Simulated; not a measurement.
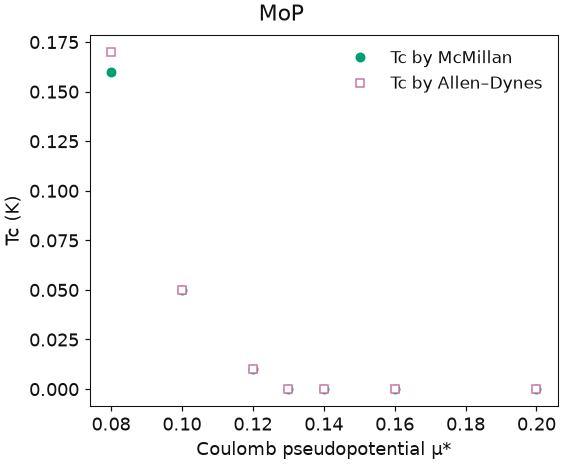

The plot gives the computed Tc by McMillan and Tc by Allen–Dynes against Coulomb pseudopotential μ* for MoP, space group P-6m2 (No. 187).

Cell as given: a = 3.241 Å, b = 3.241 Å, c = 3.195 Å, α = 90.00°, β = 90.00°, γ = 120.00°; 2 atoms.

Computed with an electronic-structure code: plane-wave density functional theory, PAW datasets, Methfessel-Paxton smearing 0.2 eV: electron-phonon coupling from a displaced supercell and closed forms of the transition temperature against the Coulomb pseudopotential; spin fluctuations left out. Level: PBE, no spin polarisation.

```json
{"setting": "PAW set", "value": "soft_2"}
{"setting": "wave cutoff", "value": "420 eV"}
{"setting": "k mesh", "value": "12×12×10"}
{"setting": "supercell", "value": "(2, 2, 2)"}
{"setting": "fine mesh", "value": "24×24×20"}
```

How does the Tc by McMillan vary with Coulomb pseudopotential μ*?

Answer. It falls from 0.16 K at Coulomb pseudopotential μ* 0.08 to 0.00 K at 0.20.

Read off the course of the Tc by Allen–Dynes.

Answer. It falls from 0.17 K at Coulomb pseudopotential μ* 0.08 to 0.00 K at 0.20.

Caveats: not converged in the fine mesh; small supercell, couplings not converged in it.

Cost: the PBE phonon run behind this took 52 s on 8 threads of Intel Xeon Platinum 8488C (Sapphire Rapids), with a peak memory of 2.3 GiB. The command was `dft run input.yaml --threads 8 --pin off --max-ram 15360MiB --backend cpu --events-out ev --progress --plain --runs-dir out`. The host was shared, so the time is rough. The program was a development build.
